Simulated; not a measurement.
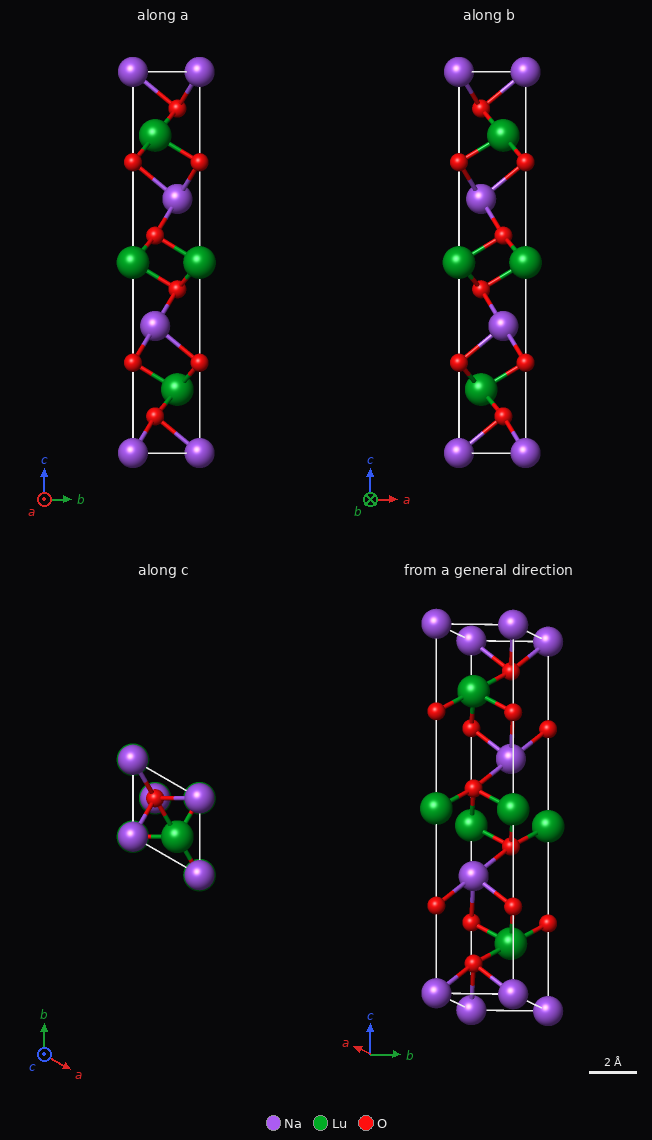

Structure drawing (ball-and-stick), viewed along the a axis, along the b axis, along the c axis and from a general direction. Thin lines show the conventional unit cell, with boundary atoms drawn in all their periodic places.

The box has a = 3.317 Å, b = 3.317 Å, c = 16.439 Å, α = 90.00°, β = 90.00°, γ = 120.00°.

Contacts drawn as bonds: Lu–O up to 2.82 Å, Na–O up to 3.02 Å (cut-off distances).

**Which compound is drawn?**

NaLuO2. The cell holds 3 Na, 3 Lu, 6 O, counting shared atoms by their share.

**Which of the Bravais lattices applies?**

Rhombohedral (trigonal R) lattice; the crystal system is trigonal.

**Space group?**

R-3m (No. 166), with Na on 3a, Lu on 3b and O on 6c.

**Name the structure type.**

Α-NaFeO₂ type.

Its origin is a structure listed in the Materials Project. Earlier steps of the study may have refined or changed the cell and positions. An electronic-structure calculation with the program was run on it.

Run time: the PBE band structure behind this (4 atoms in its input) needed 7.6 s on 2 threads of Arm Neoverse V1, with a peak memory of 0.41 GiB. The host was shared with other jobs. The program was a development build.
